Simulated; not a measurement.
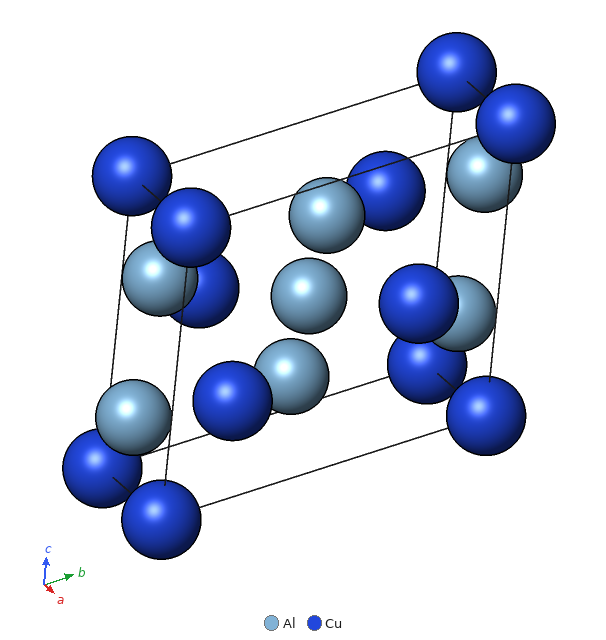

We look at a spheres-only model of the crystal slightly off an axis. The lines enclose the simulation cell; boundary atoms appear with their images.

Input deck:
```yaml
crystal:
  lattice:
    - [4.1035033564, 0.0058786157, 0.0031682488]
    - [2.0426659435, 6.0461897328, -0.0015130627]
    - [2.0525342321, 2.1091145193, 5.6879959464]
  atoms:
    - { symbol: Al, position: [0.5, 0.5, 0.5] }
    - { symbol: Al, position: [0.8443636019, 0.4607819549, 0.8503677468] }
    - { symbol: Al, position: [0.1556363981, 0.5392180451, 0.1496322532] }
    - { symbol: Al, position: [0.621805651, 0.9947616885, 0.7616900619] }
    - { symbol: Al, position: [0.378194349, 0.0052383115, 0.2383099381] }
    - { symbol: Cu, position: [0.0, 0.0, 0.0] }
    - { symbol: Cu, position: [0.7420148174, 0.2409842758, 0.275223776] }
    - { symbol: Cu, position: [0.2579851826, 0.7590157242, 0.724776224] }
    - { symbol: Cu, position: [0.8909596277, 0.7719547618, 0.4461368727] }
    - { symbol: Cu, position: [0.1090403723, 0.2280452382, 0.5538631273] }
basis:
  ecutwfc: 420
kpoints:
  mp_grid: { grid: [10, 8, 8] }
hamiltonian:
  xc: pbe
scf:
  occupations: { method: gaussian, width: 0.15 }
output:
  forces: true
  stress: true
  eigenvalues: true
  write_density: true
  write_potential: true
  elf: true
  volumetric_format: npy
```
Run as:
```sh
dft run input.yaml --threads 2 --pin off --max-ram 5120MiB --backend cpu --events-out ev --progress --plain --runs-dir out
```

Electronic-structure method: DFT PBE, scalar-relativistic, plane waves, PAW. Parameters: a 420 eV plane-wave basis, a 10×8×8 k-point grid, Gaussian smearing of 0.15 eV, no spin polarisation.

How large a gap does the method give, if there is one?

A metal: bands cross the Fermi level.

How far is the cell from zero pressure?

The computed pressure is 0.0 GPa, close to zero.

Its origin is a structure listed in the Materials Project. Earlier steps of the study, as a rule a relaxation of our own, may have changed the cell and positions, so they can lie some per cent off the listed ones. It was run through an electronic-structure code as a DFT input.

A run of the PBE single point behind this (10 atoms in its input) took 2.2 min on 2 threads of Arm Neoverse V2, with a peak memory of 1.9 GiB. The host was shared with other jobs. The program was a development build.
